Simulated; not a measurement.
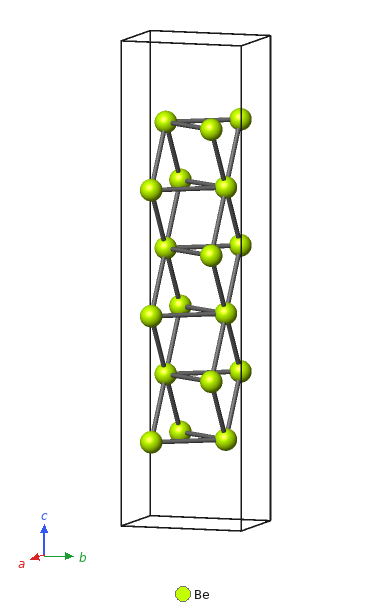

The image is a ball-and-stick drawing of a crystal, viewed slightly off an axis. Thin lines show the conventional unit cell, with boundary atoms drawn in all their periodic places.

Treated as bonds: Be–Be up to 2.34 Å (cut-off distances).

Q: How many atoms does the box hold, once sharing is allowed for?

A: 12 (beryllium), counting shared atoms by their share.

Q: Identify the Bravais lattice.

A: Base-centred orthorhombic.

Q: Which of the 230 space groups is it?

A: Cmme (No. 67), with Be on 4g, Be on 4g and Be on 4g.

Q: How do the bonded atoms link up through the crystal?

A: The contacts within bonding distance build Be layers parallel to (001).

Its origin is a structure listed in the Materials Project. The crystal was then opened or pressed together across a cut. It was run through an electronic-structure code as a DFT input.

Timing: the PBE single point behind this (6 atoms in its input) took 20 s of wall time on 2 threads of Arm Neoverse V1, with a peak memory of 0.78 GiB. The host was shared, so the time is rough. The program was a development build.
